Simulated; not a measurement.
System: Fe₇Co.

```xyz
16
Lattice="5.4166 0.0000 0.0000 0.0000 5.4166 0.0000 0.0000 0.0000 5.4166" Properties=species:S:1:pos:R:3 pbc="T T T"
Fe    2.7083    0.0000    0.0000
Fe    0.0000    2.7083    2.7083
Fe    0.0000    0.0000    2.7083
Fe    2.7083    2.7083    0.0000
Fe    0.0000    2.7083    0.0000
Fe    2.7083    0.0000    2.7083
Fe    1.3541    1.3541    4.0624
Fe    4.0624    4.0624    1.3541
Fe    1.3541    4.0624    1.3541
Fe    4.0624    1.3541    4.0624
Fe    4.0624    1.3541    1.3541
Fe    1.3541    4.0624    4.0624
Fe    1.3541    1.3541    1.3541
Fe    4.0624    4.0624    4.0624
Co    0.0000    0.0000    0.0000
Co    2.7083    2.7083    2.7083
```

Space group Im-3m; a structure from a database of computed crystals, not necessarily the ambient phase; changed on purpose from its base cell (volume × 0.91); computed pressure about 25 GPa in this cell; spin-polarised.

Theory: DFT PBEsol, scalar-relativistic, plane waves, PAW.

Q: What will maps of the valence pseudo-density, electron localisation function and spin density show?

A: Fe–Fe (2.35 Å): the density is about 0.44 e/Å³ at the midpoint; the ELF is about 0.25 at the midpoint; no shared electron pair shows on this line.
Fe–Co (2.35 Å): ρ is about 0.42 e/Å³ halfway; the ELF is about 0.25 at the midpoint: no localised pair shows between them.
The largest spin moments sit on Fe: +2.2 μB (×8) and +2.0 μB (×6); Co: +1.7 μB (×2) in one cell of 16 atoms: parallel moments (a ferromagnetic arrangement) in this solution. The cell of the calculation (8 atoms) carries 16.3 μB of net spin moment.

Q: Does the calculation give a band gap?

A: It is metallic or semimetallic at this level of theory: no gap opens.

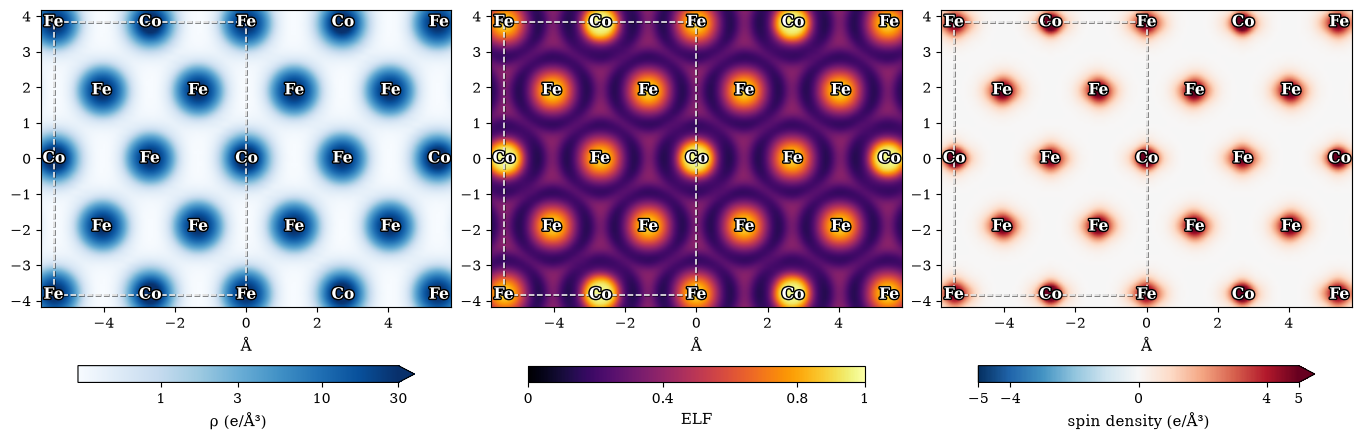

Computed valence pseudo-density, electron localisation function and spin density on the (11̄0) plane of the conventional cell, in this order. 

Core electrons are frozen (PAW), and the valence fields are smoothed inside the atomic spheres.

Timing: the PBEsol single point behind this (8 atoms in its input) took 58 s of wall time on 2 threads of Arm Neoverse V1, with a peak memory of 0.81 GiB. The command was `dft run input.yaml --threads 2 --pin off --max-ram 5120MiB --backend cpu --events-out ev --progress --plain --runs-dir out`. The host was shared, and the program was a development build.
